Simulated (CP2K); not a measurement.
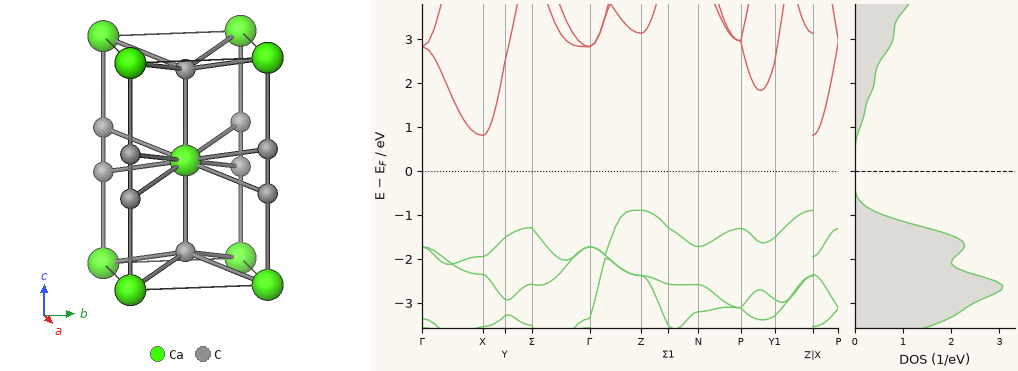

Band structure and density of states, beside the structure. Energies are counted from the Fermi level. The DOS curve is built from the levels of the k mesh with Gaussians 0.55 eV wide, which also blur the band edges; ripples of that width can come from the mesh.

System: CaC2, space group I4/mmm, 3 atoms in the primitive cell.

Space group I4/mmm (No. 139). a = 3.869 Å, b = 3.869 Å, c = 6.404 Å, α = 90.00°, β = 90.00°, γ = 90.00°
| atom | site | symmetry | x | y | z |
| --- | --- | --- | --- | --- | --- |
| Ca | 2a | 4/mmm | 0.0000 | 0.0000 | 0.0000 |
| C | 4e | 4mm | 0.5000 | 0.5000 | 0.0979 |

Method: r2SCAN, POTENTIAL_UZH Ca GTH-SCAN-q10, C GTH-SCAN-q4; TZVP-MOLOPT-SCAN-GTH basis, no spin polarisation, no spin-orbit coupling, 10×10×10 k mesh, Fermi-Dirac smearing of 0.05 eV (CP2K 2026.2).

What does the band structure say about the gap?

The material is gapped. The gap along this path is 1.70 eV and indirect, from the valence-band top at Z to the conduction-band bottom at X; the smallest direct gap is 2.75 eV, at X.

What are the direct gaps at Y1, P and Z?

The direct gaps are 3.98 eV at Y1, 4.26 eV at P and 4.03 eV at Z.

How many bands meet at the valence-band top?

The top valence level at Z is a single band, not degenerate (spin aside).

Where is the tallest peak of the filled states in the window?

Within the window shown, the tallest peak of the filled states lies 1.7 eV under the valence-band top, at about 3.1 states per eV and cell.

The basis of atomic orbitals isn't converged, which shifts gaps and empty levels. LDA, GGA and most meta-GGA functionals understate gaps. The cell comes from a database of computed structures, and whether it is the stable form of this composition wasn't checked. In reduced coordinates of the cell that was run, X is (0.5, −0.5, 0), Y is (0.5, −0.5, 0.182), Σ is (0.341, −0.341, 0.341), Z is (0.5, 0.5, −0.5), Σ1 is (0.659, 0.341, −0.341), N is (0.5, 0, 0), P is (0.75, −0.25, −0.25) and Y1 is (0.818, 0.182, −0.5).

A run of the r2SCAN band structure behind this (3 atoms in its input) took 88 s of wall time on one thread of Arm Neoverse V2. Launch command: `OMP_NUM_THREADS=1 cp2k.psmp -i cac2_bands.inp -o cac2_bands.out`. The host was shared, so the time is rough.
